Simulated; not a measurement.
# Run report: Ti, single-point calculation

Ti (Im-3m, 1 atom in the cell), computed with DFT, r2SCAN, plane waves, PAW, no spin polarisation.

The structure derives from an entry of the Crystallography Open Database. Some settings of this run were made unusual or wrong on purpose.

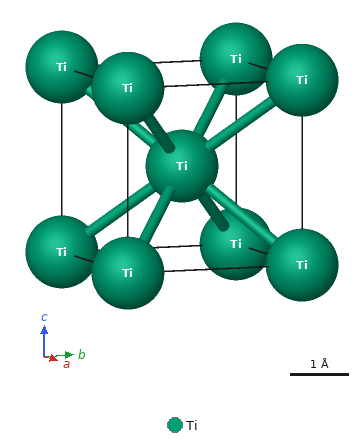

**Figure 1.** The input geometry (ball-and-stick view of the cell 2 times as large as that of the calculation, set on its symmetry axes, seen slightly off an axis). An atom can appear more than once, as a periodic image. Near neighbours in the periodic cell (some may lie outside the picture): Ti has 8 Ti at 2.82 Å.

The input
```yaml
crystal:
  lattice:
    - [-1.6258948698, 1.6258948698, 1.6258948698]
    - [1.6258948698, -1.6258948698, 1.6258948698]
    - [1.6258948698, 1.6258948698, -1.6258948698]
  atoms:
    - { symbol: Ti, position: [0.0, 0.0, 0.0] }
basis:
  ecutwfc: 500
kpoints:
  mp_grid: { grid: [18, 18, 18] }
hamiltonian:
  xc: r2scan
scf:
  occupations: { method: methfessel_paxton, width: 1.0 }
  max_iter: 50
output:
  forces: true
  eigenvalues: true
  stress: true
```

Launch command:
```bash
dft run input.yaml --threads 4 --pin off --max-ram 10240MiB --backend cpu --events-out ev --progress --plain --runs-dir out
```

What the program printed
```
band count auto-derived: 11 (N_el = 12.0; filled up to band 6; 10 by the electrons, moments and atoms)
Engine: dft, x86_64-unknown-linux-gnu
Pseudopotentials: kind: paw
Pseudopotential: Ti, paw, valence charge 12, recommended cutoff 500 eV (meta_gga), Ti.paw
Functional definition: r2SCAN
  parameter k0 = 0.174
  parameter k1 = 0.065
  parameter a1 = 4.9479
  exchange = r2scan_x(k0 = k0, k1 = k1, a1 = a1)
  correlation = r2scan_c
Crystal: 1 atoms, lattice volume = 17.192 Å³
Basis set: ecut = 500 eV, 429 PW (Γ), exchange–correlation on 96×96×96 points (64 copies of the dense FFT grid, shifted against one another)
Bands: 11, of which v1, the nominal top of the filled ones, is band 6 counted from 1 (5 counted from 0)
Symmetry: 48 space group operations
Space group: Im-3m (ITA 229), of the structure as read, at distance tolerance 2.6e-5 Å
k-points: 195 of 5832
Non-local potential: Ti, projectors of the file, l = 0: 3, l = 1: 2, l = 2: 3, l = 3: 1
PAW form: soft (Blöchl's): semilocal exchange-correlation on the pseudo side does not see the compensation charge
PAW frozen core: Ti, regenerated for the run's functional (the file was generated under x = pbe(κ = 0.804, μ = 0.2195149727645171), c = pbe(β = 0.06672455060314922))
PAW one-centre angular grid: Ti, 590 points (default); XC on 160 Gauss nodes
Initial density: superposition of atomic densities (neutral atoms: chi_scale 0, normalization atom), corrected by the library's trained network
Initial wavefunctions: pseudopotential atomic-orbital guess
Functional: x = r2scan, c = r2scan; τ floored in thin density (d = 2e-4 eV/Å³)
SCF iter   1: F=—  HF=-2504.277029 eV  |F-HF|=—  |Δ(HF+E_count)|=         —  Δρ=1.42e-2  dr2=2.99e-2  dr2_τ=6.98e-3  ethr=1.77e-3  ⟨swp⟩=4.3  Hψ=9554  notcnv=0
preconditioner: auto → none  [metal: Δε(μ)=0.013 eV  Ē_g=6.262 eV  σ=1.000 eV  W_gap=0.01  n_scr=0 (ndim 8)  ℏωp=17.9 eV  f_vac=0.000  D(μ)=2.00/eV (n_scr^D=18)]
SCF iter   2: F=—  HF=-2504.299116 eV  |F-HF|=—  |Δ(HF+E_count)|=   2.21e-2  S|Δr|=    0.00e0  Δρ=4.55e-3  dr2=2.28e-3  dr2_τ=6.69e-4  ethr=2.49e-4  ⟨swp⟩=2.6  Hψ=4781  notcnv=0
SCF iter   3: F=—  HF=-2504.298824 eV  |F-HF|=—  |Δ(HF+E_count)|=   2.92e-4  S|Δr|=    0.00e0  Δρ=1.92e-3  dr2=2.20e-4  dr2_τ=6.07e-5  ethr=1.90e-5  ⟨swp⟩=2.8  Hψ=3687  notcnv=0
SCF iter   4: F=—  HF=-2504.299235 eV  |F-HF|=—  |Δ(HF+E_count)|=   4.11e-4  S|Δr|=    0.00e0  Δρ=3.05e-4  dr2=9.35e-6  dr2_τ=7.45e-7  ethr=1.83e-6  ⟨swp⟩=2.1  Hψ=3323  notcnv=0
SCF iter   5: F=—  HF=-2504.299249 eV  |F-HF|=—  |Δ(HF+E_count)|=   1.39e-5  S|Δr|=    0.00e0  Δρ=6.18e-5  dr2=3.39e-7  dr2_τ=1.19e-8  ethr=7.79e-8  ⟨swp⟩=2.4  Hψ=3113  notcnv=0
SCF iter   6: F=-2504.299250 eV  HF=-2504.299250 eV  |F-HF|=1.90e-9  |Δ(HF+E_count)|=   5.83e-7  S|Δr|=    0.00e0  Δρ=4.39e-6  dr2=1.59e-9  dr2_τ=1.59e-10  ethr=8.33e-10  ⟨swp⟩=5.0  Hψ=9219  notcnv=0
SCF 1 converged in 6 iterations: F = -2504.299250 eV  dr2 = 1.59e-9
  greatest PAW one-centre occupation: 1.000 electrons in one spin orbital (limit 2), on the Ti atom at site 0 (counted from 0), in its partial waves of l = 1
SCF converged after 6 iterations
Stability not checked: this state was not tested for a lower state beside it, because cold or Methfessel-Paxton smearing, or corrected tetrahedra, fill the levels in a way that the test cannot read (fill_not_monotonic; see scf.lower_state_search)
Free energy (F): -2504.299250 eV
Harris-Foulkes:  -2504.299250 eV  (|F-HF|=1.90e-9)
Internal energy: -2504.129807 eV  (E = F + TS)
E sigma→0 (E₀):  -2504.256889 eV
Entropy (-TS):   -0.169443 eV (-169.443 meV/atom)
Fermi energy:    13.302229 eV
--- Per-component energies (eV) ---
  E_band       = -168.003578
  E_kinetic    = 272.858976
  E_local      = -804.136893  (includes V_loc(G=0)·N_el)
  E_nonlocal   = 7.622839
  E_hartree    = 329.795070
  E_xc         = -92.816177
  E_vxc        = -132.701005  (∫ρ·V_xc dr)
  E_paw        = -1056.896346  (= ΣΔE_a)
  E_vpaw       = -180.385939  (= ΣTr[D̂ρ^β])
  E_aug_tail   = 0.000090  (compensation charges beyond the density's cutoff)
  E_vtau       = 9.148815  (kinetic-family band-sum trace: ∫τ·v_τ [+ j·A + Jᵃ·Aᵃ] dr)
  E_ewald      = -1160.303909
  E_core_change = -0.253457  (= ΣΔE_core)
  E_smearing   = -0.169443  (= −TS)
  E_closure    = -0.000000  (closes the sum)
  Σ components = -2504.299250   (vs F -2504.299250, Δ=0.00e0)
--- Forces (eV/Å), atoms counted from 1 ---
  atom   1  Ti    -0.00000000     0.00000000     0.00000000
  max |Σ_I F_I| component: 3.29e-32 eV/Å
--- Stress (GPa, compression-positive) ---
        1.388553       0.000000      -0.000000
       -0.000000       1.388553       0.000000
        0.000000       0.000000       1.388553
  P = ⅓ Tr σ = 1.3886 GPa (13.886 kbar)
--- Band table (eV; the first three rows and the last of 195) ---
  k-point 0: bands = ["-45.6148", "-20.3960", "-20.3960", "-20.3960", "6.9041", "14.4404", "14.4404", "14.4404", "16.2442", "16.2442", "31.4677"]
  k-point 1: bands = ["-45.6106", "-20.4186", "-20.4028", "-20.3962", "7.0159", "14.3878", "14.4246", "14.5201", "16.1818", "16.2470", "31.2831"]
  k-point 2: bands = ["-45.5984", "-20.4834", "-20.4223", "-20.3967", "7.3437", "14.2398", "14.3564", "14.7549", "16.0405", "16.2577", "30.7176"]
  k-point 194: bands = ["-45.3747", "-20.8814", "-20.8814", "-20.8814", "10.9940", "10.9940", "17.4596", "17.4596", "17.4596", "22.1532", "22.1532"]
```

What the run reported

| quantity | value |
| --- | --- |
| outcome | converged |
| space group (tolerance 0.01 Å) | Im-3m (229) |
| electrons treated | 12 |
| free energy | −2504.2992 eV |
| Fermi energy | 13.302 eV |
| gap on the k-point mesh | none (metallic) |
| pressure | 1.39 GPa |
| largest force (length of the vector) | under 0.001 eV/Å |
| hardware | 4 threads of AMD EPYC (Zen 5), 32 GiB of memory available, shared host |
| wall time | 0.57 s (CPU time 1.8 s) |
| peak memory | 0.41 GiB |

This input holds a deliberate fault: a smearing of electronvolts (`scf.occupations`). So wide a smearing fills empty bands and washes out gaps and moments. The program still converged; that alone doesn't make its numbers results for the intended system.
